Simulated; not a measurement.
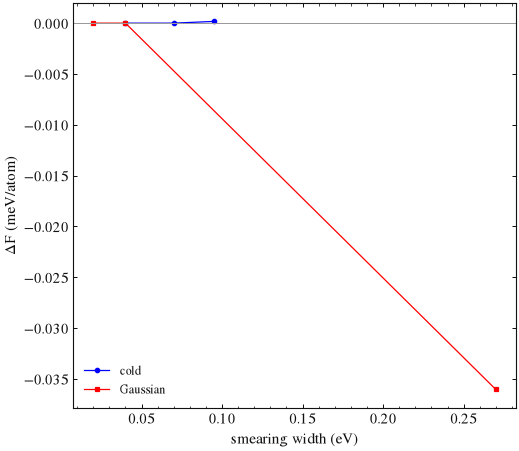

Free energy against smearing width for several smearing schemes.
HgTe (P3_121, 6 atoms in the cell); DFT PBE, scalar-relativistic, plane waves, PAW; cutoff 420 eV, 6×6×4 k-mesh.
ΔF is counted from the tetrahedron result.

Which schemes tolerate a large width?

Answer. Cold smearing: within 1 meV/atom of zero at 0.0951 eV. Gaussian smearing: within 1 meV/atom of zero at 0.27 eV. The width hardly matters here: ΔF stays within 1 meV/atom.

Cost: 7 timed runs behind this (PBE single point) needed 18 to 38 s of wall time each (median 23 s), on one thread of AMD EPYC 7R43 (Zen 3) or Intel Xeon at 2.7 GHz. Shared hosts; development build.
